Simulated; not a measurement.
## Run report: WN2, single-point calculation

The run: single-point calculation of WN2 (3 atoms in the cell). Method and program: DFT PBE, scalar-relativistic, plane waves, PAW, no spin polarisation.

The structure derives from an entry of the Crystallography Open Database. Figures and captions count atoms from 1; the log counts them from 0 in places.

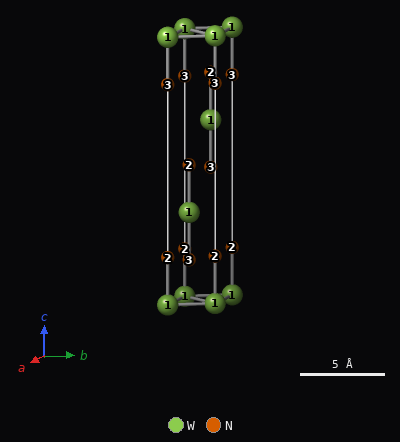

Fig. 1: The input geometry (ball-and-stick view of the cell 3 times as large as that of the calculation, set on its symmetry axes, seen slightly off an axis; atoms are numbered from 1 in the order of the input). An atom can appear more than once, as a periodic image.

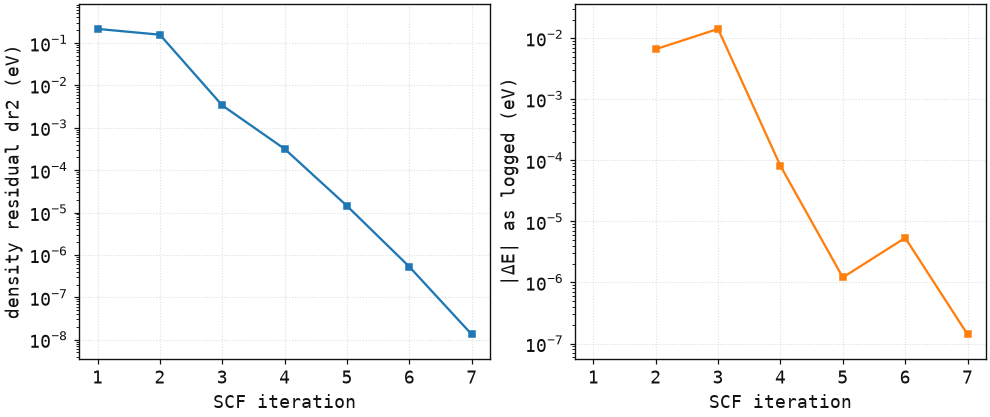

Fig. 2: Convergence of the self-consistent field: density residual dr2 and size of the energy change against the SCF iteration. The residual falls at every step.

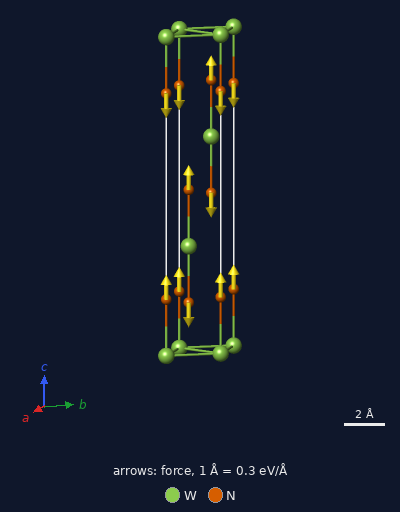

Fig. 3: Forces on the atoms as yellow arrows (ball-and-stick view of the cell 3 times as large as that of the calculation, set on its symmetry axes, seen slightly off an axis). The largest act on N2, N3 (0.38 eV/Å). Atoms are counted from 1 in the order of the input and aren't labelled in the picture. The geometry is not a stationary point of this energy.

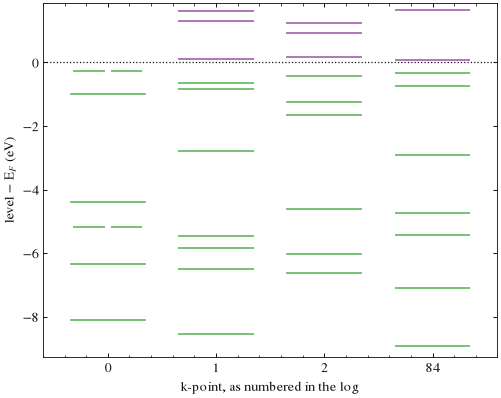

Fig. 4: Kohn–Sham levels near the Fermi level (dotted) at the few k-points that the log prints; levels within 0.02 eV of each other stand side by side. The system is metallic on the full mesh.

The input and output of the run follow.

Input:
```yaml
crystal:
  lattice:
    - [1.4449992782, 0.8342707223, 5.4666700679]
    - [-1.4449992782, 0.8342707223, 5.4666700679]
    - [0.0, -1.6685414444, 5.4666700679]
  atoms:
    - { symbol: W, position: [0.0, 0.0, 0.0] }
    - { symbol: "N", position: [0.177, 0.177, 0.177] }
    - { symbol: "N", position: [0.823, 0.823, 0.823] }
basis:
  ecutwfc: 420
kpoints:
  mp_grid: { grid: [9, 9, 9] }
hamiltonian:
  xc: pbe
scf:
  occupations: { method: gaussian, width: 0.1 }
output:
  forces: true
  stress: true
  eigenvalues: true
```

Command:
```bash
dft run input.yaml --threads 4 --pin off --max-ram 9216MiB --backend cpu --events-out ev --progress --plain --runs-dir out
```

What the program printed:
```
basis.fft_grid_basis auto: the FFT boxes are laid along the combinations [[1, 0, -1], [0, 1, -1], [0, 0, 1]] of the cell's own vectors, 2.890, 2.890 and 5.716 Å long. The dense box has 20×20×40 points. Along the cell's own vectors, as sized, it would have 40×40×40, 4.00 times as many. Of the 12 symmetry operations that the crystal satisfies within crystal.symmetry.tolerance (time reversal apart; of a slab, those that keep its plane) the dense box along the cell's own vectors carries 12, and the one as laid loses 8 of those. basis.fft_grid_basis: typed keeps the cell's own vectors: state it where this run's energies or levels are differenced outside the engine with another run's, or held beside a run that keeps those vectors.
Engine: dft, aarch64-unknown-linux-gnu
Pseudopotentials: kind: paw
Pseudopotential: W, paw, valence charge 14, recommended cutoff 420 eV (normal), W.paw
Pseudopotential: N, paw, valence charge 5, recommended cutoff 420 eV (normal), N.paw
Functional definition: PBE
  parameter kappa = 0.804
  parameter beta = 0.06672455060314922
  exchange = pbe_x(kappa = kappa, mu = beta*pi^2/3)
  correlation = pbe_c(beta = beta)
Crystal: 3 atoms, lattice volume = 39.541 Å³
Basis set: ecut = 420 eV, 781 PW (Γ), FFT grids on a1−a3, a2−a3, a3, exchange–correlation on 40×40×80 points (8 copies of the dense FFT grid, shifted against one another)
Bands: 16, of which v1, the nominal top of the filled ones, is band 12 counted from 1 (11 counted from 0)
Symmetry: 12 space group operations
Space group: R-3m (ITA 166), of the structure as read, at distance tolerance 3.4e-5 Å
k-points: 85 of 729
Non-local potential: W, projectors of the file, l = 0: 3, l = 1: 2, l = 2: 2, l = 3: 1
Non-local potential: N, projectors of the file, l = 0: 2, l = 1: 2, l = 2: 1
PAW form: soft (Blöchl's): semilocal exchange-correlation on the pseudo side does not see the compensation charge
PAW one-centre angular grid: W, 590 points (default); XC on 64 Gauss nodes
PAW one-centre angular grid: N, 110 points (default); XC on 64 Gauss nodes
Initial density: superposition of atomic densities (neutral atoms: chi_scale 0, normalization atom), corrected by the library's trained network
Initial wavefunctions: pseudopotential atomic-orbital guess
Functional: x = pbe(κ = 0.804, μ = 0.2195149727645171), c = pbe(β = 0.06672455060314922)
SCF iter   1: F=—  HF=-11144.389271 eV  |F-HF|=—  |Δ(HF+E_count)|=         —  Δρ=1.57e-2  dr2=2.15e-1  ethr=1.77e-3  ⟨swp⟩=5.1  Hψ=5873  notcnv=0
preconditioner: auto → none  [metal: Δε(μ)=0.014 eV  Ē_g=8.111 eV  σ=0.100 eV  W_gap=0.08  n_scr=4 (ndim 8)  ℏωp=23.6 eV  f_vac=0.000  D(μ)=1.48/eV (n_scr^D=10)  sad-step TF]
SCF iter   2: F=—  HF=-11144.382663 eV  |F-HF|=—  |Δ(HF+E_count)|=   6.61e-3  Δρ=1.13e-2  dr2=1.57e-1  ethr=8.96e-4  ⟨swp⟩=1.0  Hψ=2040  notcnv=0
SCF iter   3: F=—  HF=-11144.368422 eV  |F-HF|=—  |Δ(HF+E_count)|=   1.42e-2  Δρ=3.32e-3  dr2=3.37e-3  ethr=6.56e-4  ⟨swp⟩=1.1  Hψ=1410  notcnv=0
SCF iter   4: F=—  HF=-11144.368341 eV  |F-HF|=—  |Δ(HF+E_count)|=   8.12e-5  Δρ=7.38e-4  dr2=3.17e-4  ethr=1.40e-5  ⟨swp⟩=1.0  Hψ=1893  notcnv=0
SCF iter   5: F=—  HF=-11144.368342 eV  |F-HF|=—  |Δ(HF+E_count)|=   1.21e-6  Δρ=2.23e-4  dr2=1.43e-5  ethr=1.32e-6  ⟨swp⟩=1.0  Hψ=1362  notcnv=0
SCF iter   6: F=—  HF=-11144.368347 eV  |F-HF|=—  |Δ(HF+E_count)|=   5.38e-6  Δρ=5.48e-5  dr2=5.24e-7  ethr=5.98e-8  ⟨swp⟩=2.2  Hψ=2285  notcnv=0
SCF iter   7: F=-11144.368348 eV  HF=-11144.368348 eV  |F-HF|=2.83e-9  |Δ(HF+E_count)|=   1.41e-7  Δρ=8.43e-6  dr2=1.33e-8  ethr=4.17e-10  ⟨swp⟩=5.2  Hψ=5666  notcnv=0
SCF 1 converged in 7 iterations: F = -11144.368348 eV  dr2 = 1.33e-8
  greatest PAW one-centre occupation: 0.999 electrons in one spin orbital (limit 2), on the W atom at site 0 (counted from 0), in its partial waves of l = 0
SCF converged after 7 iterations
Free energy (F): -11144.368348 eV
Harris-Foulkes:  -11144.368348 eV  (|F-HF|=2.83e-9)
Internal energy: -11144.356854 eV  (E = F + TS)
E sigma→0 (E₀):  -11144.362601 eV
Entropy (-TS):   -0.011494 eV (-3.831 meV/atom)
Fermi energy:    11.771303 eV
--- Per-component energies (eV) ---
  E_band       = -199.520535
  E_kinetic    = 685.402110
  E_local      = -1247.215761  (includes V_loc(G=0)·N_el)
  E_nonlocal   = 96.223823
  E_hartree    = 402.766972
  E_xc         = -379.095153
  E_vxc        = -380.856983  (∫ρ·V_xc dr)
  E_paw        = -8812.954518  (= ΣΔE_a)
  E_vpaw       = -158.609255  (= ΣTr[D̂ρ^β])
  E_aug_tail   = 0.000090  (compensation charges beyond the density's cutoff)
  E_ewald      = -1889.484417
  E_smearing   = -0.011494  (= −TS)
  E_closure    = 0.000000  (closes the sum)
  Σ components = -11144.368348   (vs F -11144.368348, Δ=0.00e0)
--- Forces (eV/Å), atoms counted from 1 ---
  atom   1  W      0.00000000     0.00000000     0.00000000
  atom   2  N      0.00000000     0.00000000     0.38233315
  atom   3  N      0.00000000    -0.00000000    -0.38233315
  max |Σ_I F_I| component: 5.55e-17 eV/Å
--- Stress (GPa, compression-positive) ---
      -19.681697       0.000000       0.000000
        0.000000     -19.681697       0.000000
        0.000000       0.000000     -17.342213
  P = ⅓ Tr σ = -18.9019 GPa (-189.019 kbar)
--- Band table (eV; the first three rows and the last of 85) ---
  k-point 0: bands = ["-62.6719", "-27.1630", "-26.3013", "-26.3013", "-8.3554", "3.6496", "5.4324", "6.5891", "6.5891", "7.3881", "10.7791", "11.4870", "11.4870", "13.7451", "14.0965", "14.0965"]
  k-point 1: bands = ["-62.6653", "-27.1513", "-26.3911", "-26.3223", "-8.1489", "3.2213", "5.2615", "5.9423", "6.3168", "8.9988", "10.9451", "11.1371", "11.8847", "13.0749", "13.4010", "13.9729"]
  k-point 2: bands = ["-62.6485", "-27.1214", "-26.6137", "-26.3750", "-7.5420", "1.4626", "5.1549", "5.7286", "7.1438", "10.1312", "10.5194", "11.3491", "11.9306", "12.6832", "13.0171", "13.6969"]
  k-point 84: bands = ["-62.6653", "-27.1518", "-26.3911", "-26.3223", "-8.1121", "2.8374", "4.6684", "6.3297", "7.0220", "8.8572", "11.0359", "11.4322", "11.8572", "13.4348", "13.7238", "13.9264"]
```

Results in brief:

```csv
quantity,value
outcome,converged
space group (tolerance 0.01 Å),R-3m (166)
electrons treated,24
free energy,−11144.3683 eV
Fermi energy,11.771 eV
gap on the k-point mesh,none (metallic)
pressure,−18.90 GPa
largest force (length of the vector),0.382 eV/Å
hardware,"4 threads of Arm Neoverse V1, 24 GiB of memory available, shared host"
wall time,0.96 s (CPU time 3.1 s)
peak memory,0.34 GiB
```

Spin–orbit coupling is left out, which matters for W. The cell is under a tension of 18.9 GPa at this level, so it is not at its equilibrium volume.
